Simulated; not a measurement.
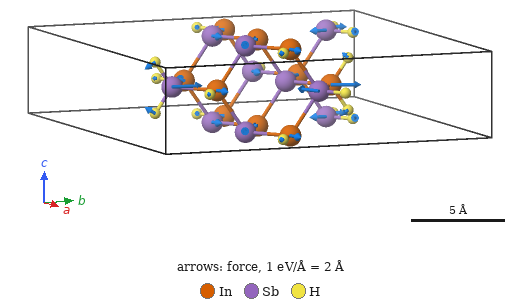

Starting geometry of a wire of composition In7Sb7H12 with the computed forces as blue arrows. The picture is a ball-and-stick view of the cell of the calculation, with the vacuum cut short, seen slightly off an axis.

Case: wire along [1 1 0], 14 atoms a period, capped with H.

The calculation used DFT PBE, scalar-relativistic, plane waves, PAW. Settings: plane-wave cutoff 420 eV; k-point mesh 1 × 1 × 12; occupations gaussian; smearing width 0.05 eV; no spin polarisation; cell relaxed at fixed a, b, alpha, beta, gamma; force threshold 0.02 eV/Å; at most 45 steps.

Q: Is this structure relaxed? If not, where do the atoms go?

A: It isn't relaxed: the largest force vector, on a Sb atom, is 0.88 eV/Å. The final displacements follow the starting forces only in part (cosine between the two patterns 0.57). After 6 accepted moves (9 points after the start) the energy has fallen by 0.740 eV per cell of the calculation. The largest force component goes from 0.87 to 0.015 eV/Å. The line search rejected the trial steps at points 3, 6 of the run, counted from 0. At 1 point the geometry stayed and the basis and grid were re-selected for the new cell (energy shift of 4.0 meV per cell of the calculation at most each time). The atom that moves furthest relative to the layer's centre is a Sb atom (0.40 Å). By element the largest moves are Sb 0.40 Å, In 0.35 Å, H 0.28 Å. Along the periodic axis the drawn cell goes c 4.692 → 4.771 Å (+1.7 %). Some distances before and after: In–Sb 2.873 → 2.962 Å, In–Sb 2.873 → 2.800 Å, In–Sb 2.873 → 2.929 Å, In–Sb 2.873 → 2.832 Å. Bond angles that change, for instance: H–In–H 109.5° → 127.6°, Sb–In–Sb 109.5° → 92.2°, In–Sb–In 109.5° → 125.4°. Cost: 16 min on 4 threads of Arm Neoverse V1, with other jobs on the host, peak memory 5.5 GiB.
